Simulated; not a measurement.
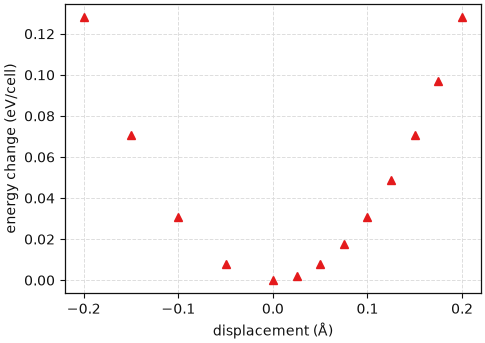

The plot gives the computed energy change against displacement for YSe, space group Fm-3m (No. 225).

The given structure:
```xyz
2
Lattice="0.0000 2.8750 2.8750 2.8750 0.0000 2.8750 2.8750 2.8750 0.0000" Properties=species:S:1:pos:R:3 pbc="T T T"
Y     0.0000    0.0000    0.0000
Se    2.8750    2.8750    2.8750
```

Calculation: all atoms of one element of a crystal moved along a line, all else fixed, by plane-wave density functional theory with PAW datasets, free energies less that of the undisturbed cell, pressure positive in compression; scalar-relativistic. Level: PBEsol, no spin polarisation.

| setting | value |
| --- | --- |
| wave cutoff | 420 eV |
| k mesh | 14×14×14 |
| occupations | Gaussian |
| smearing width | 0.15 eV |
| k shift | (0, 0, 0) (mesh steps) |
| start | as given |
| moved element | Se |
| direction | (0, 0, 1) (Cartesian unit vector) |

The points at displacement −0.15, −0.05, 0.1 and 0.2 follow from computed ones by symmetry.

From this curve and the settings, what does the calculation give for the force along the direction (sum over moved atoms) and pressure at the same points?

The force along the direction (sum over moved atoms) falls from 1.34 eV/Å at displacement −0.200 Å to −1.34 eV/Å at 0.200 Å, and changes sign near 0.000 Å. The pressure goes from −1.112 GPa at displacement −0.200 Å to −1.112 GPa at 0.200 Å, not monotonically, with a low of −2.530 GPa at 0.000 Å.

```json
{"displacement (Å)": "-0.200", "force along the direction (sum over moved atoms) (eV/Å)": "1.34", "pressure (GPa)": "-1.112"}
{"displacement (Å)": "-0.150", "force along the direction (sum over moved atoms) (eV/Å)": "0.97", "pressure (GPa)": "-1.739"}
{"displacement (Å)": "-0.100", "force along the direction (sum over moved atoms) (eV/Å)": "0.63", "pressure (GPa)": "-2.181"}
{"displacement (Å)": "-0.050", "force along the direction (sum over moved atoms) (eV/Å)": "0.31", "pressure (GPa)": "-2.443"}
{"displacement (Å)": "0.000", "force along the direction (sum over moved atoms) (eV/Å)": "0.00", "pressure (GPa)": "-2.530"}
{"displacement (Å)": "0.025", "force along the direction (sum over moved atoms) (eV/Å)": "-0.15", "pressure (GPa)": "-2.508"}
{"displacement (Å)": "0.050", "force along the direction (sum over moved atoms) (eV/Å)": "-0.31", "pressure (GPa)": "-2.443"}
{"displacement (Å)": "0.075", "force along the direction (sum over moved atoms) (eV/Å)": "-0.47", "pressure (GPa)": "-2.334"}
{"displacement (Å)": "0.100", "force along the direction (sum over moved atoms) (eV/Å)": "-0.63", "pressure (GPa)": "-2.181"}
{"displacement (Å)": "0.125", "force along the direction (sum over moved atoms) (eV/Å)": "-0.79", "pressure (GPa)": "-1.983"}
{"displacement (Å)": "0.150", "force along the direction (sum over moved atoms) (eV/Å)": "-0.97", "pressure (GPa)": "-1.739"}
{"displacement (Å)": "0.175", "force along the direction (sum over moved atoms) (eV/Å)": "-1.15", "pressure (GPa)": "-1.449"}
{"displacement (Å)": "0.200", "force along the direction (sum over moved atoms) (eV/Å)": "-1.34", "pressure (GPa)": "-1.112"}
```

Limits of the calculation: no spin polarisation, a magnetic state may lie lower; reference crystal is not relaxed.

Time and hardware: 9 of the runs behind this (PBEsol single point; inputs of 2 atoms) took 5.6 to 21 s of wall time each (median 15 s), on one thread of Arm Neoverse V2. Launch command: `dft run input.yaml --threads 1 --pin off --max-ram 2560MiB --backend cpu --events-out ev --progress --plain --runs-dir out`. The hosts were shared, and the program was a development build.
